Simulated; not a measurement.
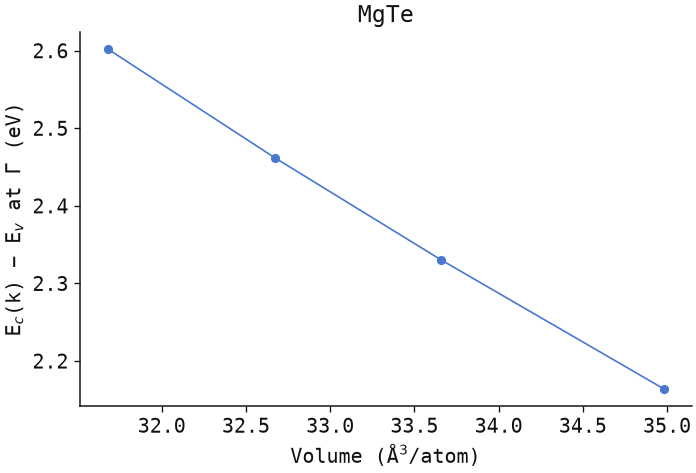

Lowest conduction level at Γ, counted from the valence-band top at Γ.

System: wurtzite MgTe, space group P6_3mc (No. 186), 4 atoms in the cell. The cell is scaled at fixed shape and fractional positions. At 33.66 Å³/atom, a = 4.570 Å, c = 7.444 Å (hexagonal axes). Computed with an electronic-structure code: PBEsol, built-in PAW set, no spin polarisation, no spin-orbit coupling, 10×10×6 k mesh, 420 eV cutoff.

Q: How does this level move from 31.68 Å³/atom to 34.98 Å³/atom?

A: Γ falls by 0.44 eV.

Q: What is the deformation potential dE/d ln V?

A: A straight line against ln V has a slope of −4.4 eV at Γ.

The values:
```
       volume  Γ (eV)  pressure (GPa)
31.68 Å³/atom    2.60             2.1
32.67 Å³/atom    2.46             0.8
33.66 Å³/atom    2.33            −0.3
34.98 Å³/atom    2.16            −1.5
```

The PAW data sets were made with another functional. Spin-orbit coupling is left out, which matters for Te. LDA, GGA and most meta-GGA functionals understate gaps.

Time and hardware: 4 timed runs behind this (inputs of 4 atoms) took 35 to 52 s of wall time each, on one thread of Arm Neoverse N1. Launch command: `dft run input.yaml --threads 1 --pin off --max-ram 4096MiB --backend cpu --events-out ev --progress --plain --runs-dir out`. The hosts were shared, and the program was a development build.
